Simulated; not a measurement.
Consider O.

```yaml
crystal:
  lattice:
    - [5.70281, 0.00000, 0.00000]
    - [0.00000, 3.32483, 0.00000]
    - [-2.39449, 0.00000, 3.64705]
  atoms:
    - { symbol: O, position: [0.47455, 0.50000, 0.84443] }
    - { symbol: O, position: [0.97455, 0.00000, 0.84443] }
    - { symbol: O, position: [0.02545, 0.00000, 0.15557] }
    - { symbol: O, position: [0.52545, 0.50000, 0.15557] }
```

Space group C2/m; a cell that goes back to a database of computed crystals (as listed there, or changed since), not necessarily the ambient phase; not relaxed (largest force 0.8 eV/Å); computed pressure about −4 GPa in this cell.

These are results of an electronic-structure code, Kohn-Sham DFT of a periodic cell, PBEsol, built-in PAW, not measurements.

**What can the converged valence pseudo-density and electron localisation function tell about the bonding?**

O–O (1.22 Å): ρ at the midpoint is about 3.5 e/Å³; the ELF peaks at about 0.75 between the atoms.

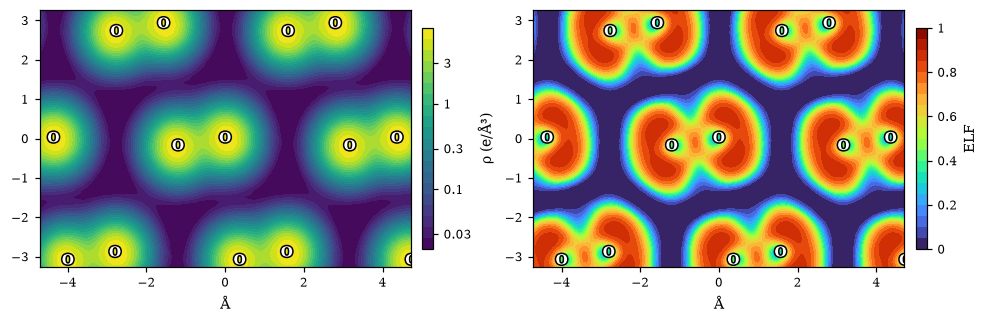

Computed valence pseudo-density and electron localisation function on the (110) plane of the conventional cell, in this order. 

The density is the valence pseudo-density of a PAW calculation; it isn't the true density close to the nuclei.

A run of the PBEsol single point behind this (2 atoms in its input) took 5 s of wall time on one thread of Intel Xeon at 2.3 GHz, with a peak memory of 0.39 GiB. Command: `dft run input.yaml --threads 1 --pin off --max-ram 3584MiB --backend cpu --events-out ev --progress --plain --runs-dir out`. The host was shared with other jobs. The program was a development build.
